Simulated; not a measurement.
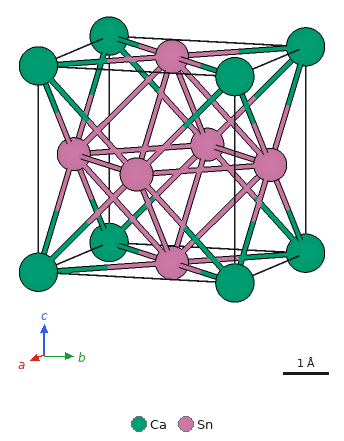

Lattice vibrations of solid CaSn$_{3}$, space group Pm-3m (No. 221), at the zone centre. The picture is a ball-and-stick view of the cell of the calculation, seen slightly off an axis.

Theory: DFT PBEsol, scalar-relativistic, plane waves, PAW.

Input
```yaml
crystal:
  lattice:
    - [4.6906020651, 0.0, 0.0]
    - [0.0, 4.6906020651, 0.0]
    - [0.0, 0.0, 4.6906020651]
  atoms:
    - { symbol: Ca, position: [0.0, 0.0, 0.0] }
    - { symbol: Sn, position: [0.0, 0.5, 0.5] }
    - { symbol: Sn, position: [0.5, 0.0, 0.5] }
    - { symbol: Sn, position: [0.5, 0.5, 0.0] }
basis:
  ecutwfc: 420
kpoints:
  mp_grid: { grid: [10, 10, 10] }
hamiltonian:
  xc: pbesol
scf:
  occupations: { method: fermi_dirac, width: 0.15 }
output:
  eigenvalues: true
phonons:
  method: dfpt
  eigenvectors: true
```

Run as
```bash
dft run input.yaml --threads 1 --pin off --max-ram 4096MiB --backend cpu --events-out ev --progress --plain --runs-dir out
```

The frequencies depend somewhat on the k-mesh and the smearing.

> Give the spectrum at this point.

The calculation's cell holds 4 atoms, so there are 9 optical modes, in 3 levels. The optical modes span 2T₁u + T₂u. No level is unstable.

```
level  symmetry  frequency (cm⁻¹)         activity
    1       T₁u                42  infrared-active
    2       T₂u                81           silent
    3       T₁u               183  infrared-active
```

The crystal is a metal, so free carriers screen the infrared response.

The displacement patterns (one member of each degenerate set):

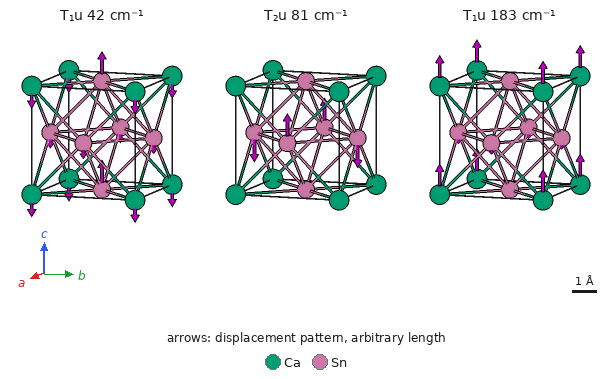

The PBEsol phonon run behind this took 4 min on one thread of Intel Xeon Platinum 8375C (Ice Lake), with a peak memory of 2.5 GiB. The host was shared with other jobs. The program was a development build.
